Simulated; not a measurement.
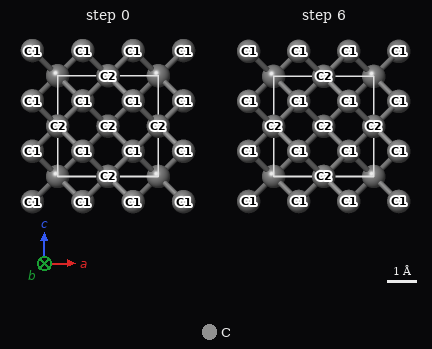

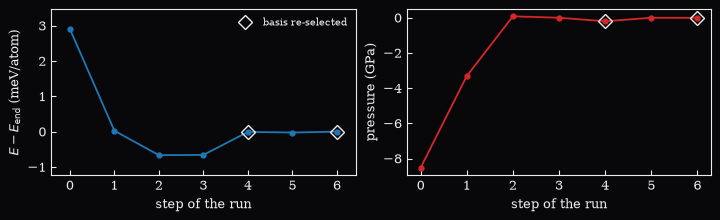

First and last geometry of a relaxation of crystalline C (set up in Fd-3m), with the history of the run. The picture is a ball-and-stick view of the conventional cell (4 times the calculation's cell), seen along the b axis. Lengths and directions refer to the drawn axes.

The run lets cell and atoms move.

Computed with Kohn-Sham DFT of a periodic cell, PBEsol with D3(BJ), built-in PAW.

Input file:
```yaml
crystal:
  lattice:
    - [0.0, 1.78337, 1.78337]
    - [1.78337, 0.0, 1.78337]
    - [1.78337, 1.78337, 0.0]
  atoms:
    - { symbol: C, position: [0.75, 0.75, 0.75] }
    - { symbol: C, position: [0.5, 0.5, 0.5] }
hamiltonian:
  xc: pbesol
  pseudopotentials: { kind: paw }
  dispersion: d3bj
kpoints:
  mp_grid: { grid: [13, 13, 13] }
scf:
  occupations: { method: fermi_dirac, width: 0.05 }
output:
  forces: true
  stress: true
  eigenvalues: true
relax:
  f_tol: 0.01
  max_steps: 40
  cell: { stress_tol: 0.05 }
```

Launched with:
```bash
dft run input.yaml --threads 2 --pin off --max-ram 5632MiB --backend cpu --events-out ev --progress --plain --runs-dir out
```

**Did the run converge, and what did it change?**

It converged. Over 4 accepted moves (6 points after the start) the energy falls by 2.9 meV per atom. All forces vanish by symmetry, so only the cell relaxes. Pressure: −8.52 GPa at the start and −0.01 GPa at the end. At 2 points the geometry stayed and the basis and grid were re-selected for the new cell (energy shift of 0.7 meV per atom at most each time). The atoms keep their places relative to the cell (all moves are under 0.005 Å). The drawn cell changes as follows: a = b = c 3.567 → 3.544 Å (−0.6 %); the volume changes by −1.9 %. Some distances before and after: C1–C2 1.544 → 1.535 Å. The space group stays Fd-3m (No. 227).

The PBEsol+D3(BJ) cell relaxation behind this (2 atoms in its input) needed 3.2 s on 2 threads of Arm Neoverse V1, with a peak memory of 0.26 GiB. The host was shared with other jobs. The program was a development build.
